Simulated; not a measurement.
System: TaRu.

Input

```
crystal:
  lattice:
    - [4.2754835027, 0.0, -3.3899743896]
    - [-4.2754835027, 0.0, -3.3899743896]
    - [0.0, 4.2764824418, 3.3899743896]
  atoms:
    - { symbol: Ta, position: [0.0018061168, -0.0022353682, 0.5016679701] }
    - { symbol: Ta, position: [0.5018061168, -0.0022353682, 0.0016679701] }
    - { symbol: Ta, position: [0.0018061168, 0.4977646318, 0.0016679701] }
    - { symbol: Ta, position: [0.5018061168, 0.4977646318, 0.5016679701] }
    - { symbol: Ru, position: [0.4981938832, 0.0022353682, 0.4983320299] }
    - { symbol: Ru, position: [-0.0018061168, 0.0022353682, -0.0016679701] }
    - { symbol: Ru, position: [0.4981938832, 0.5022353682, -0.0016679701] }
    - { symbol: Ru, position: [-0.0018061168, 0.5022353682, 0.4983320299] }
basis:
  ecutwfc: 420
kpoints:
  mp_grid: { grid: [8, 8, 8] }
hamiltonian:
  xc: pbesol
scf:
  occupations: { method: gaussian, width: 0.15 }
output:
  forces: true
  stress: true
  eigenvalues: true
  write_density: true
  write_potential: true
  elf: true
  volumetric_format: npy
relax:
  adjacent_minimum: "off"
  f_tol: 0.01
  max_steps: 80
  cell: { stress_tol: 0.1 }
```

Command:

```sh
dft run input.yaml --threads 2 --pin off --max-ram 5120MiB --backend cpu --events-out ev --progress --plain --runs-dir out
```

The fields are those of the run's last geometry, not of the input's.

Space group P4/mmm; a structure from a database of computed crystals, not necessarily the ambient phase; changed on purpose from its base cell (all Ta atoms moved 0.04 A in one direction; relaxed back); computed without spin polarisation.

Level of theory: DFT PBEsol, scalar-relativistic, plane waves, PAW.

What will maps of the valence pseudo-density and electron localisation function show?

Answer. Ta–Ru (2.73 Å): ρ at the midpoint is about 0.37 e/Å³; the ELF is about 0.30 at the midpoint.
Ru–Ru (3.03 Å): ρ at the midpoint is about 0.28 e/Å³; the ELF is about 0.35 at the midpoint.
Ta–Ta (3.03 Å): ρ is about 0.26 e/Å³ halfway; the ELF is about 0.30 at the midpoint.

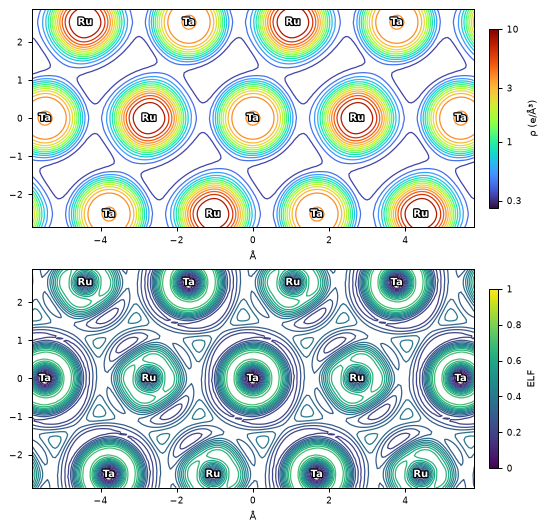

Computed valence pseudo-density and electron localisation function on the (011̄) plane of the calculation cell, in this order. 

In a PAW calculation such maps are meaningful between the atoms, not at the nuclei.

Cost: the PBEsol cell relaxation behind this (8 atoms in its input) took 9.1 min of wall time on 2 threads of Arm Neoverse V2, with a peak memory of 1.6 GiB. The host was shared with other jobs. The program was a development build.
